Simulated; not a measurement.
System: ZnCu, space group Pm-3m (No. 221).

Starting cell:
```xyz
2
Lattice="2.9450 0.0000 0.0000 0.0000 2.9450 0.0000 0.0000 0.0000 2.9450" Properties=species:S:1:pos:R:3 pbc="T T T"
Zn    1.4725    1.4725    1.4725
Cu    0.0000    0.0000    0.0000
```

Input of one of the runs behind the figure:
```
crystal:
  lattice:
    - [2.945, 0.0, 0.0]
    - [0.0, 2.945, 0.0]
    - [0.0, 0.0, 2.945]
  atoms:
    - { symbol: Zn, position: [0.5, 0.5, 0.5] }
    - { symbol: Cu, position: [0.0, 0.0, 0.0] }
kpoints:
  mp_grid: { grid: [14, 14, 14] }
  band_path:
    path:
      - [0.0, 0.0, 0.0]
      - [0.0, 0.5, 0.0]
      - [0.5, 0.5, 0.0]
      - [0.0, 0.0, 0.0]
      - [0.5, 0.5, 0.5]
      - [0.0, 0.5, 0.0]
      - [0.5, 0.5, 0.5]
      - [0.5, 0.5, 0.0]
    npoints: 8
scf:
  occupations: { method: fermi_dirac, width: 0.08 }
hamiltonian:
  xc: pbe
  pseudopotentials: { kind: all_electron, lapw: { basis_error: 0.00025 } }
output:
  forces: true
  stress: true
  eigenvalues: true
  populations: true
  dos: { projected: true, de: 0.2, e_range: [-14, 8] }
```

Computed with an electronic-structure code: periodic Kohn-Sham DFT of a crystal at fixed atoms, scaled to the stated factor times the given cell, energy less spherical unpolarised free atoms. Level: PBE.

```
           setting              value
            method  all-electron LAPW
        relativity             scalar
            k mesh           14×14×14
       occupations        Fermi–Dirac
    smearing width            0.08 eV
basis error target    0.25 (meV/atom)
           nucleus           Gaussian
```

V(given) is 12.77 Å³/atom.

Describe the result: the energy less free atoms against V/V(given). The V/V(given) takes the values 0.941, 0.980, 1.000, 1.020, 1.060.

A third-order Birch–Murnaghan fit gives V0 = 13.01 Å³/atom, B0 = 115 GPa and B′ = 4.9. The energy less free atoms is −2.4947 eV/atom at V/V(given) 0.941 and −2.5202 eV/atom at 1.060; the lowest computed point is at V/V(given) 1.020 (−2.5272 eV/atom).

```csv
V/V(given),energy less free atoms (eV/atom)
0.941,-2.4947
0.980,-2.5198
1.000,-2.5255
1.020,-2.5272
1.060,-2.5202
```

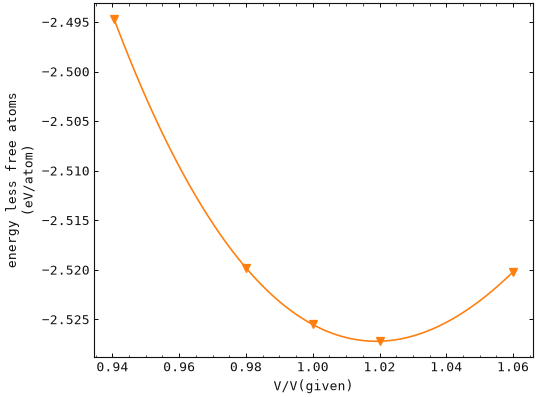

Time and hardware: 5 timed runs behind this (inputs of 2 atoms) needed 25 to 43 s of wall time each (median 26 s), on one thread (processor not recorded). The program was a development build.
